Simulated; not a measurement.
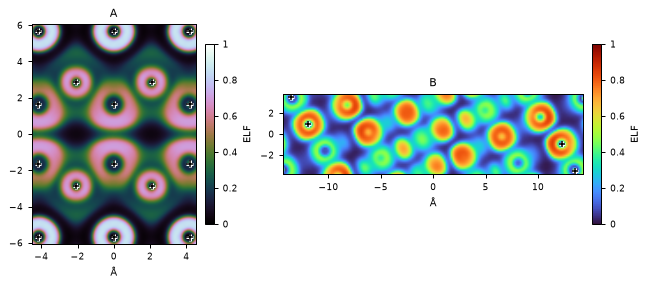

The ELF of 2 systems, each on a plane through atoms (crosses mark nuclei in the plane).

The calculation used DFT PBEsol, scalar-relativistic, plane waves, PAW.

System 1: Bi2Se3, the (111) plane of the conventional cell. Space group R-3m; changed on purpose from its base cell (volume × 0.94, shape and atoms relaxed); computed pressure about 3 GPa in this cell.

System 2: SrAs2Ru2, the (010) plane of the conventional cell. Space group I4/mmm; a structure from a database of computed crystals, not necessarily the ambient phase; computed pressure about −3 GPa in this cell; computed without spin polarisation.

Match each panel to its system.

Panel A is system 2, SrAs2Ru2: the plane holds Sr, As and Ru. As–Ru (2.42 Å): the ELF is about 0.40 at the midpoint. Panel B is system 1, Bi2Se3: the plane holds Bi and Se. Bi–Se (2.83 Å): the ELF is about 0.45 at the midpoint and 0.35 at its lowest between the atoms.

Timing: of two timed runs behind this (inputs of 5 atoms), the shorter took 23 s of wall time and the longer 3.7 min, on 2 threads of AMD EPYC 9R45 (Zen 5) or Intel Xeon Platinum 8175M (Skylake/Cascade Lake). The hosts were shared, and the program was a development build.
